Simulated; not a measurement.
System: wurtzite GaN, space group P6_3mc (No. 186), 4 atoms in the cell, relaxed with r2SCAN; a = 3.183 Å, c = 5.184 Å (hexagonal axes). Starting point: HSE06, built-in PAW set, no spin polarisation, no spin-orbit coupling, 6×6×4 k mesh, 420 eV cutoff, fixed occupations. Many-body step: G0W0 with empty bands 171, screening cutoff 140 eV and frequency treatment contour deformation.

In HSE06 the smallest gap over these k points is 3.20 eV, with direct gaps of 3.20 eV at Γ, 6.26 eV at A and 7.45 eV at M.

What does G0W0 give?

Over the k points that were corrected, the smallest gap goes from 3.20 eV in HSE06 (direct at Γ) to 3.68 eV in G0W0 (direct at Γ), a change of +0.48 eV (+15 %). Counted from the valence top, the lowest empty level moves by +0.48 eV at Γ, +0.52 eV at A and +0.32 eV at M; over the 15 points that were corrected the shifts run from +0.21 to +0.53 eV: a spread of 0.32 eV on a mean of 0.42 eV, so one scissor shift doesn't describe this level. Only two empty levels a point were corrected, so a higher one could drop under them. The top filled level also moves against the valence top, by −0.16 eV at K. Down to 3.2 eV under the top, the filled levels drop by about 0.05 eV more for each eV of depth, so the valence band is stretched by about 5 %.

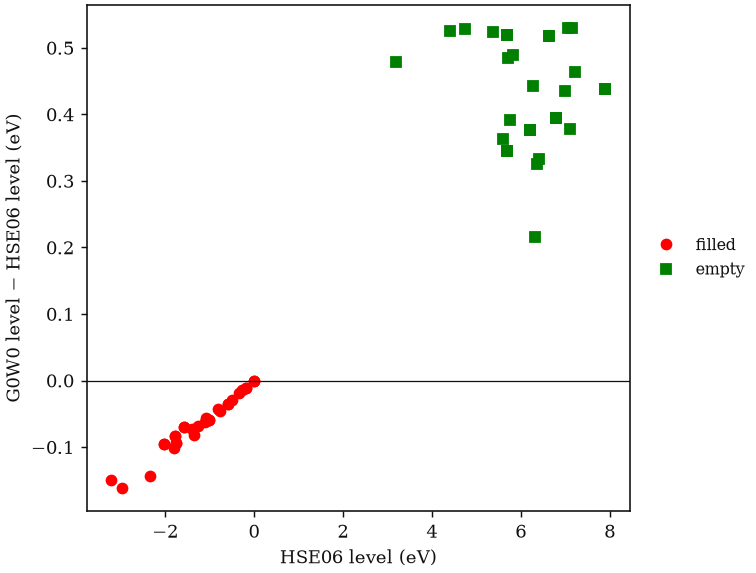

Change of each level from HSE06 to G0W0 against its HSE06 energy, both sets counted from their own valence top. Levels over 8 eV under the top or 5 eV above the conduction bottom aren't drawn.

| k point | HSE06 direct gap (eV) | G0W0 direct gap (eV) |
| --- | --- | --- |
| Γ | 3.20 | 3.68 |
| A | 6.26 | 6.81 |
| M | 7.45 | 7.83 |

The filled d shell of Ga makes GW gaps converge slowly, so they lie under their value at the basis limit. The k mesh is thin for GW. The PAW data sets were made with another functional. Bands, cutoffs and mesh are finite, so these values aren't at the basis limit.

The run behind this (4 atoms in its input) needed 4.8 min on 4 threads of Arm Neoverse N1, with a peak memory of 1.3 GiB. Command: `dft run input.yaml --threads 4 --pin off --max-ram 5529MiB --backend cpu --events-out ev --progress --plain --runs-dir out`. The host was shared with other jobs. The program was a development build.
